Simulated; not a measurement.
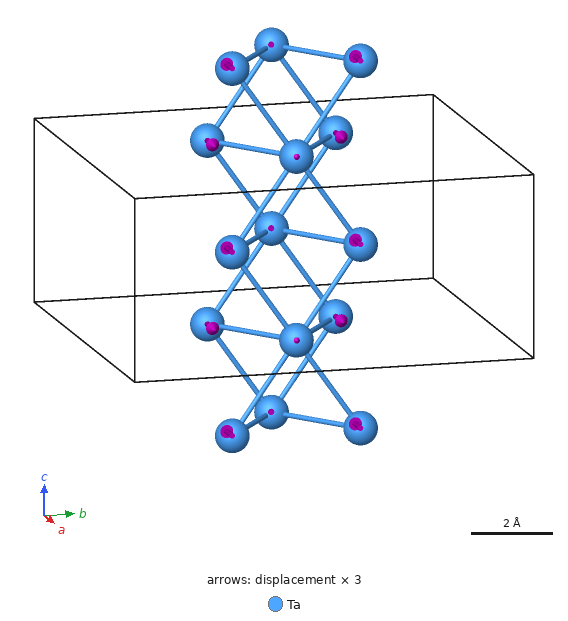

This is a relaxation of a wire of composition Ta. The starting structure is drawn; purple arrows show the displacements (the part carried along by the change of the cell is left out), magnified 3 times.

The picture is a ball-and-stick view of the cell of the calculation, with the vacuum cut short, seen slightly off an axis.

Case: wire along [1 1 0], 6 atoms a period.

All numbers below come from DFT PBE, scalar-relativistic, plane waves, PAW.

The input:
```yaml
crystal:
  lattice:
    - [11.3, 0.0, 0.0]
    - [0.0, 12.6, 0.0]
    - [0.0, 0.0, 4.6934773201]
  atoms:
    - { symbol: Ta, position: [0.6038379938, 0.5, 0.0] }
    - { symbol: Ta, position: [0.3961620062, 0.5, 0.5] }
    - { symbol: Ta, position: [0.3961620062, 0.6316980016, 0.0] }
    - { symbol: Ta, position: [0.3961620062, 0.3683019984, 0.0] }
    - { symbol: Ta, position: [0.6038379938, 0.6316980016, 0.5] }
    - { symbol: Ta, position: [0.6038379938, 0.3683019984, 0.5] }
basis:
  ecutwfc: 420
kpoints:
  mp_grid: { grid: [1, 1, 12] }
hamiltonian:
  xc: pbe
scf:
  occupations: { method: gaussian, width: 0.05 }
output:
  forces: true
  stress: true
  eigenvalues: true
  populations: true
  write_density: true
  write_potential: true
  elf: true
  volumetric_format: npy
relax:
  adjacent_minimum: "off"
  f_tol: 0.02
  max_steps: 45
  cell: { fix: [a, b, alpha, beta, gamma], stress_tol: 0.03 }
```

Run as
```bash
dft run input.yaml --threads 4 --pin off --max-ram 11264MiB --backend cpu --events-out ev --progress --plain --runs-dir out
```

> What happened in the run?

After 10 accepted moves (12 points after the start) the energy has fallen by 3.217 eV per cell of the calculation. Largest force component: 2.8 eV/Å at the start, 0.0013 eV/Å at the end. The line search rejected the trial step at point 9 of the run, counted from 0. At 1 point the geometry stayed and the basis and grid were re-selected for the new cell (energy shift of 1.8 meV per cell of the calculation at most each time). The largest moves relative to the centre of the atoms, 0.26 Å, are those of Ta3, Ta4, Ta5 and Ta6. Along the periodic axis the drawn cell goes c 4.693 → 4.178 Å (−11.0 %). Some distances before and after: Ta3–Ta5 3.319 → 2.769 Å, Ta1–Ta3 2.874 → 2.691 Å, Ta1–Ta2 3.319 → 3.194 Å. Bond angles that change, for instance: Ta5–Ta1–Ta6 180.0° → 167.2°, Ta3–Ta1–Ta5 70.5° → 62.0°, Ta5–Ta1–Ta5 109.5° → 102.1°. The run took 2.7 min on 4 threads of Intel(R) Xeon(R) Processor @ 2.50GHz (Skylake/Cascade Lake) (shared host), peak memory 1.2 GiB.

Limits of the set-up: the k-point mesh may be coarse for a cell with partly filled bands.
